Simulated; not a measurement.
**Geometry relaxation, with input and output: NiSi (part 2 of 2)**

The same run, continued: NiSi (P2₁3, 8 atoms in the cell); DFT r2SCAN, scalar-relativistic, plane waves, PAW, no spin polarisation; cutoff 500 eV, 8×8×8 k-mesh, Gaussian smearing of 0.1 eV. The structure derives from a Materials Project entry.

Geometry of the input (Å; fractional positions):
```
4.5525  0.0000  0.0000
0.0000  4.5525  0.0000
0.0000  0.0000  4.5525
Si 0.6533  0.1533  0.3467
Si 0.1533  0.3467  0.6533
Si 0.3467  0.6533  0.1533
Si 0.8467  0.8467  0.8467
Ni 0.3521  0.8521  0.6479
Ni 0.8521  0.6479  0.3521
Ni 0.6479  0.3521  0.8521
Ni 0.1479  0.1479  0.1479
```

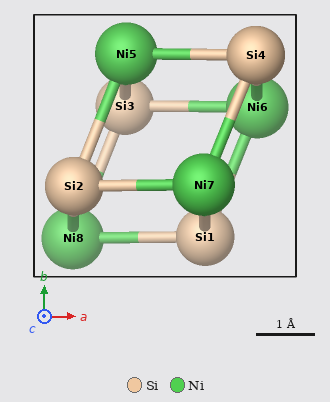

Fig. 1: The geometry at step 2 of the log (ball-and-stick view of the cell of the calculation, along the c axis; atoms are numbered from 1 in the order of the input).

```
SCF converged after 2 iterations
Free energy (F): -25940.193497 eV
Harris-Foulkes:  -25940.193497 eV  (|F-HF|=3.45e-9)
Internal energy: -25940.182848 eV  (E = F + TS)
E sigma→0 (E₀):  -25940.188172 eV
Entropy (-TS):   -0.010649 eV (-1.331 meV/atom)
Fermi energy:    15.732577 eV
--- Per-component energies (eV) ---
  E_band       = -1329.692603
  E_kinetic    = 1308.166729
  E_local      = -17558.726269  (includes V_loc(G=0)·N_el)
  E_nonlocal   = 2665.808041
  E_hartree    = 7582.208099
  E_xc         = -526.549302
  E_vxc        = -677.539678  (∫ρ·V_xc dr)
  E_paw        = -8666.620325  (= ΣΔE_a)
  E_vpaw       = -2276.011243  (= ΣTr[D̂ρ^β])
  E_aug_tail   = 0.000881  (compensation charges beyond the density's cutoff)
  E_vtau       = 44.207800  (kinetic-family band-sum trace: ∫τ·v_τ [+ j·A + Jᵃ·Aᵃ] dr)
  E_ewald      = -10742.964696
  E_core_change = -1.506006  (= ΣΔE_core)
  E_smearing   = -0.010649  (= −TS)
  E_closure    = -0.000000  (closes the sum)
  Σ components = -25940.193497   (vs F -25940.193497, Δ=0.00e0)
--- Forces (eV/Å), atoms counted from 1 ---
  atom   1  Si     0.00141669     0.00141669    -0.00141669
  atom   2  Si     0.00141669    -0.00141669     0.00141669
  atom   3  Si    -0.00141669     0.00141669     0.00141669
  atom   4  Si    -0.00141669    -0.00141669    -0.00141669
  atom   5  Ni    -0.00122796    -0.00122796     0.00122796
  atom   6  Ni    -0.00122796     0.00122796    -0.00122796
  atom   7  Ni     0.00122796    -0.00122796    -0.00122796
  atom   8  Ni     0.00122796     0.00122796     0.00122796
  max |Σ_I F_I| component: 1.48e-16 eV/Å
--- Stress (GPa, compression-positive) ---
      -10.252292       0.000000      -0.000000
        0.000000     -10.252292       0.000000
       -0.000000      -0.000000     -10.252292
  P = ⅓ Tr σ = -10.2523 GPa (-102.523 kbar)
--- Band table (eV; the first three rows and the last of 45) ---
  k-point 0: bands = ["-91.9896", "-91.9852", "-91.9852", "-91.9852", "-51.0203", "-51.0203", "-51.0203", "-51.0021", "-50.8894", "-50.8894", "-50.8894", "-50.8724", "-50.8724", "-50.8659", "-50.8659", "-50.8659", "1.0933", "6.7007", "6.7007", "6.7007", "9.3170", "9.3170", "9.3170", "11.0931", "11.0931", "11.0931", "11.6821", "11.6857", "11.6857", "12.0395", "12.0395", "12.0395", "12.3814", "12.3814", "12.3814", "13.4517", "13.4517", "13.4517", "13.5415", "13.5415", "14.1488", "14.1488", "14.1488", "16.7779", "16.7779", "16.7779", "17.1430", "17.1430", "17.7814", "17.7814", "17.7814", "19.4046", "20.4564"]
  k-point 1: bands = ["-91.9895", "-91.9857", "-91.9851", "-91.9848", "-51.0218", "-51.0205", "-51.0180", "-51.0026", "-50.8921", "-50.8901", "-50.8859", "-50.8723", "-50.8717", "-50.8668", "-50.8664", "-50.8653", "1.2085", "5.8689", "6.7809", "7.2770", "8.9076", "9.3826", "9.9397", "10.5252", "10.8664", "11.5677", "11.5848", "11.7106", "11.8518", "12.0012", "12.0428", "12.0483", "12.2964", "12.3587", "12.5601", "13.3492", "13.3496", "13.5183", "13.5478", "13.6027", "14.0009", "14.1093", "14.4582", "16.1739", "16.3291", "16.6114", "16.7761", "17.4876", "18.0028", "18.0687", "18.3316", "19.6617", "19.8235"]
  k-point 2: bands = ["-91.9891", "-91.9863", "-91.9850", "-91.9846", "-51.0226", "-51.0210", "-51.0153", "-51.0041", "-50.8940", "-50.8917", "-50.8820", "-50.8720", "-50.8701", "-50.8679", "-50.8678", "-50.8651", "1.5513", "4.8437", "7.0149", "7.7223", "8.7895", "9.5277", "9.9039", "10.4532", "10.6007", "11.2837", "11.7715", "11.7758", "12.0139", "12.0568", "12.0573", "12.0856", "12.2839", "12.3694", "12.6629", "13.1216", "13.3004", "13.4573", "13.5693", "13.6368", "13.9437", "13.9960", "14.9693", "15.7918", "15.8142", "15.9922", "16.5461", "17.8701", "18.3433", "18.3449", "19.0965", "19.8299", "20.2815"]
  k-point 44: bands = ["-91.9863", "-91.9863", "-91.9863", "-91.9863", "-51.0160", "-51.0160", "-51.0160", "-51.0160", "-50.8877", "-50.8877", "-50.8877", "-50.8877", "-50.8648", "-50.8648", "-50.8648", "-50.8648", "5.3659", "5.3659", "5.3659", "5.3659", "7.8473", "7.8473", "7.8473", "7.8473", "11.7283", "11.7283", "11.7283", "11.7283", "11.9544", "11.9544", "11.9544", "11.9544", "13.1253", "13.1253", "13.1253", "13.1253", "13.1593", "13.1593", "13.1593", "13.1593", "13.9666", "13.9666", "13.9666", "13.9666", "20.0927", "20.0927", "20.0927", "20.0927", "20.3806", "20.3806", "20.3806", "20.3806", "22.5120"]
--- Relaxed structure (3 steps of the walk, 3 accepted, 0 SCFs on fresh bases) ---
  F+E_penalty+E_count = -25940.19349664 eV   max|allowed force component| = 1.417e-3 eV/Å
  atoms:
    - { symbol: Si, position: [0.653638483165283, 0.15363848316528303, 0.3463615168347169] }
    - { symbol: Si, position: [0.15363848316528303, 0.3463615168347169, 0.653638483165283] }
    - { symbol: Si, position: [0.3463615168347169, 0.653638483165283, 0.15363848316528303] }
    - { symbol: Si, position: [0.8463615168347169, 0.8463615168347169, 0.8463615168347169] }
    - { symbol: Ni, position: [0.3531694497771623, 0.8531694497771624, 0.6468305502228375] }
    - { symbol: Ni, position: [0.8531694497771624, 0.6468305502228375, 0.3531694497771623] }
    - { symbol: Ni, position: [0.6468305502228375, 0.3531694497771623, 0.8531694497771624] }
    - { symbol: Ni, position: [0.14683055022283764, 0.14683055022283764, 0.14683055022283764] }
```

Trajectory as extended XYZ (Å, eV, eV/Å), 3 frames, from step=1 to step=3:
```
8
Lattice="4.5525 0.0000 0.0000 0.0000 4.5525 0.0000 0.0000 0.0000 4.5525" Properties=species:S:1:pos:R:3:forces:R:3 step=1 energy=-25940.19297
Si    2.9740    0.6977    1.5785    0.0125   0.0125  -0.0125
Si    0.6977    1.5785    2.9740    0.0125  -0.0125   0.0125
Si    1.5785    2.9740    0.6977   -0.0125   0.0125   0.0125
Si    3.8548    3.8548    3.8548   -0.0125  -0.0125  -0.0125
Ni    1.6029    3.8792    2.9496    0.0143   0.0143  -0.0143
Ni    3.8792    2.9496    1.6029    0.0143  -0.0143   0.0143
Ni    2.9496    1.6029    3.8792   -0.0143   0.0143   0.0143
Ni    0.6733    0.6733    0.6733   -0.0143  -0.0143  -0.0143
8
Lattice="4.5525 0.0000 0.0000 0.0000 4.5525 0.0000 0.0000 0.0000 4.5525" Properties=species:S:1:pos:R:3:forces:R:3 step=2 energy=-25940.19310
Si    2.9744    0.6981    1.5781    0.0093   0.0093  -0.0093
Si    0.6981    1.5781    2.9744    0.0093  -0.0093   0.0093
Si    1.5781    2.9744    0.6981   -0.0093   0.0093   0.0093
Si    3.8544    3.8544    3.8544   -0.0093  -0.0093  -0.0093
Ni    1.6034    3.8797    2.9491    0.0130   0.0130  -0.0130
Ni    3.8797    2.9491    1.6034    0.0130  -0.0130   0.0130
Ni    2.9491    1.6034    3.8797   -0.0130   0.0130   0.0130
Ni    0.6728    0.6728    0.6728   -0.0130  -0.0130  -0.0130
8
Lattice="4.5525 0.0000 0.0000 0.0000 4.5525 0.0000 0.0000 0.0000 4.5525" Properties=species:S:1:pos:R:3:forces:R:3 step=3 energy=-25940.19350
Si    2.9757    0.6994    1.5768    0.0014   0.0014  -0.0014
Si    0.6994    1.5768    2.9757    0.0014  -0.0014   0.0014
Si    1.5768    2.9757    0.6994   -0.0014   0.0014   0.0014
Si    3.8531    3.8531    3.8531   -0.0014  -0.0014  -0.0014
Ni    1.6078    3.8841    2.9447   -0.0012  -0.0012   0.0012
Ni    3.8841    2.9447    1.6078   -0.0012   0.0012  -0.0012
Ni    2.9447    1.6078    3.8841    0.0012  -0.0012  -0.0012
Ni    0.6684    0.6684    0.6684    0.0012   0.0012   0.0012
```

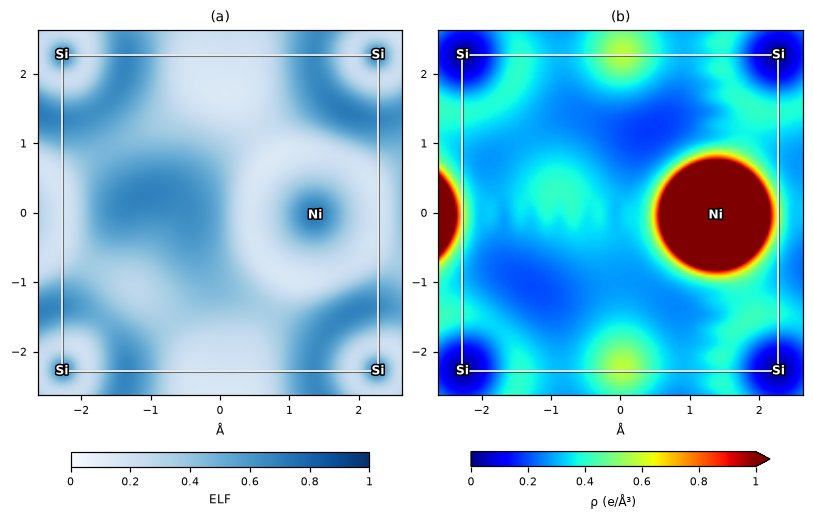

Fig. 2: (a) ELF; (b) valence pseudo-density on the (100) plane of the conventional cell. The section cuts through Si and Ni sites. Si–Ni (2.42 Å): the density is about 0.39 e/Å³ at the midpoint; the ELF is about 0.45 at the midpoint. Si–Ni (2.48 Å): the density is about 0.37 e/Å³ at the midpoint; the ELF is about 0.50 at the midpoint. Away from the nuclei the density in this plane falls to 0.18 e/Å³ at its lowest. The strong features right at Ni lie inside the PAW spheres (semicore, d or f shells) and say nothing about bonding. The fields are those of the smooth PAW valence density.

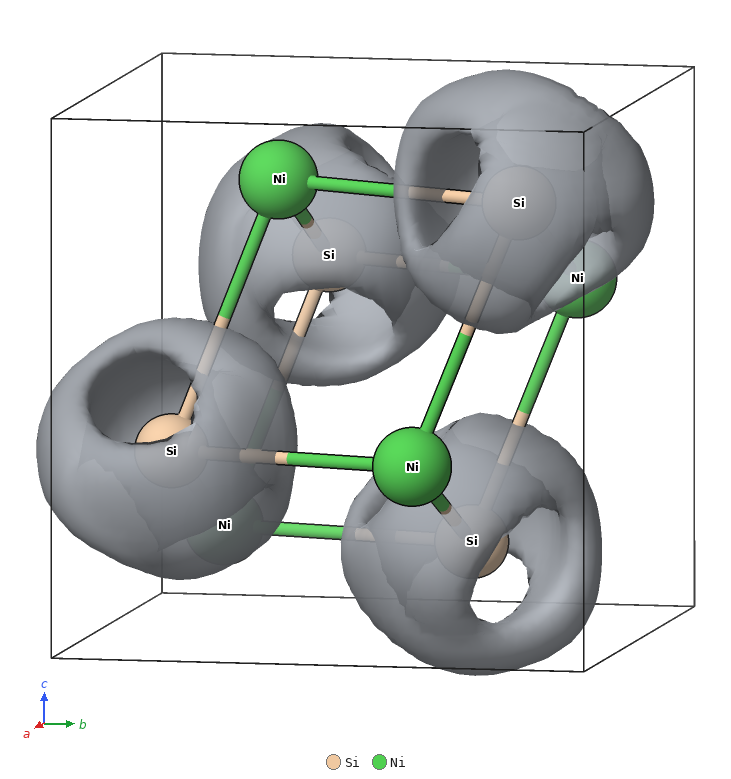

Fig. 3: Isosurface of the ELF at 0.6 (grey), seen slightly off an axis. Core shells and regions of very low density are left out. Sticks mark near contacts. The outline is the cell set on symmetry axes. Values along some short contacts: Si–Ni (2.37 Å): the ELF is about 0.45 at the midpoint. Si–Ni (2.42 Å): the ELF is about 0.45 at the midpoint.

Key numbers:

- outcome: converged
- space group (tolerance 0.01 Å): P2₁3 (198)
- electrons treated: 88
- free energy: −25940.1935 eV
- Fermi energy: 15.733 eV
- gap on the k-point mesh: none (metallic)
- pressure: −10.25 GPa
- final volume: 94.35 Å³
- largest force (length of the vector) at the end: 0.002 eV/Å
- final cell: a = 4.553 Å, b = 4.553 Å, c = 4.553 Å, α = 90.00°, β = 90.00°, γ = 90.00°
- wall time: 57 s (CPU time 3.4 min)
- peak memory: 0.82 GiB

Notes:

The program warns: the SCF threshold is looser than advised for the printed stress. The run has no spin polarisation, so a magnetic state may lie lower. The cell is under a tension of 10.3 GPa at this level, so it is not at its volume of zero pressure.

Hardware: 4 threads of Intel Xeon at 2.7 GHz. The host was shared, and the program was a development build.
